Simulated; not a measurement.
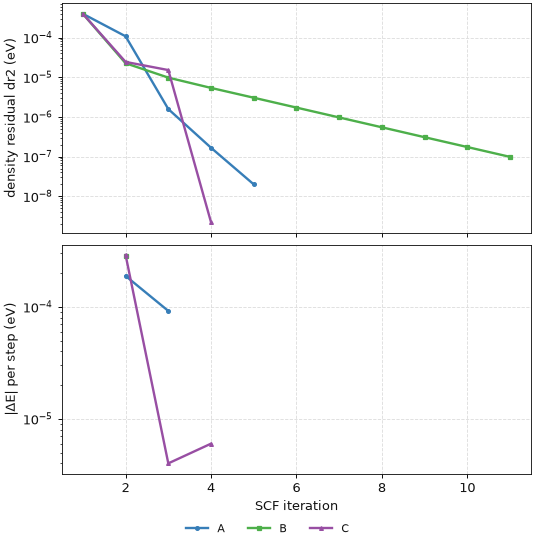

The same cell was run with different SCF settings; each curve is one run.
The run: Nb (Fm-3m, 1 atom in the cell), by the program, DFT, PBE, PAW, plane waves, scalar-relativistic; cutoff 420 eV, 12×12×12 k-mesh, Fermi–Dirac smearing of 0.05 eV.
All start from atomic densities corrected by a trained network.
Iteration limit: 70.

A: Anderson, beta 0.5, history 12, no preconditioner
B: linear mixing, beta 0.9, no preconditioner
C: Broyden, beta 1.0, history 8, no preconditioner

How did each run end?

Answer. Run C converged in 4 iterations. Run A converged in 5 iterations. Run B converged in 11 iterations.

The converged runs agree in energy within 1 meV per atom.

Timing: 3 timed runs behind this took 0.51 to 0.7 s of wall time each, on 2 threads of Arm Neoverse V2. The hosts were shared, and the program was a development build.
